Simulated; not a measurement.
The input:

```yaml
crystal:
  lattice:
    - [3.5532880902, 0.0, 0.0]
    - [-1.7766440451, 3.0772377531, 0.0]
    - [0.0, 0.0, 6.21730398]
  atoms:
    - { symbol: Sr, position: [0.6666666667, 0.3333333333, 0.75] }
    - { symbol: Sr, position: [0.3333333333, 0.6666666667, 0.25] }
    - { symbol: O, position: [0.0, 0.0, 0.5] }
    - { symbol: O, position: [0.0, 0.0, 0.0] }
kpoints:
  mp_grid: { grid: [9, 9, 5] }
  band_path:
    path:
      - [0.0, 0.0, 0.0]
      - [0.5, 0.0, 0.0]
      - [0.3333333333, 0.3333333333, 0.0]
      - [0.0, 0.0, 0.0]
      - [0.0, 0.0, 0.5]
      - [0.5, 0.0, 0.5]
      - [0.3333333333, 0.3333333333, 0.5]
      - [0.0, 0.0, 0.5]
    npoints: 12
scf:
  occupations: { method: fermi_dirac, width: 0.05 }
hamiltonian:
  xc: pbe
  pseudopotentials: { kind: all_electron, lapw: { basis_error: 0.002 } }
output:
  forces: true
  stress: true
  eigenvalues: true
```

System: NiAs-type SrO, space group P6_3/mmc (No. 194), 4 atoms in the cell.

Computed with an electronic-structure code: PBE, all-electron LAPW, no spin polarisation, no spin-orbit coupling, 9×9×5 k mesh, Fermi-Dirac smearing of 0.05 eV.

Predict the main features of the band structure. The path is Γ–M–K–Γ–A–L–H–A.

The bands leave a gap. The gap along this path is 3.08 eV and direct: both edges lie at Γ. At M the lowest conduction band lies only 0.01 eV higher. The top valence level at Γ is a single band, not degenerate (spin aside). The top valence band spans 1.0 eV and the lowest conduction band 2.0 eV. The direct gaps are 3.34 eV at M, 5.25 eV at K and 5.73 eV at H.

LDA, GGA and most meta-GGA functionals understate gaps. The usual form of SrO is rocksalt.

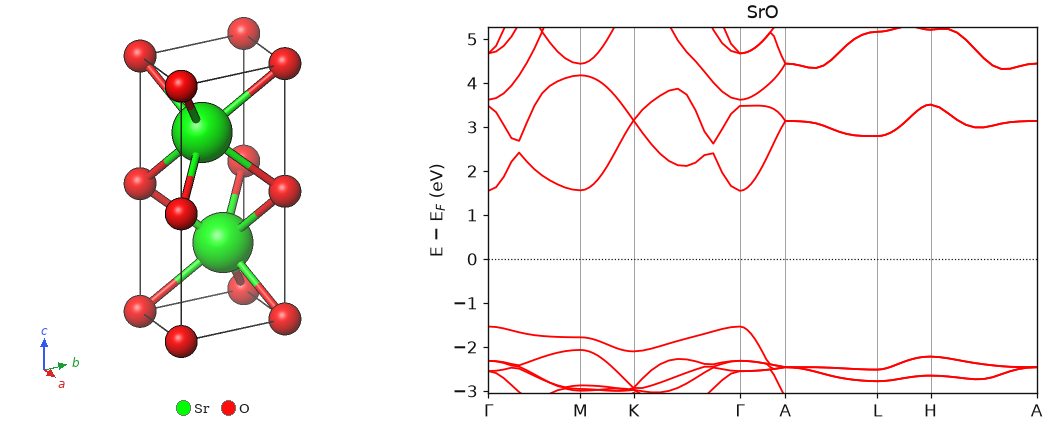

Band structure, beside the structure. Energies are counted from the Fermi level. The path runs straight from each named point to the next.

The PBE band structure behind this (4 atoms in its input) needed 12 s of wall time on 2 threads of Intel Xeon Platinum 8488C (Sapphire Rapids), with a peak memory of 0.4 GiB. Command: `dft run input.yaml --threads 2 --pin off --max-ram 6144MiB --backend cpu --events-out ev --progress --plain --runs-dir out`. The host was shared, so the time is rough. The program was a development build.
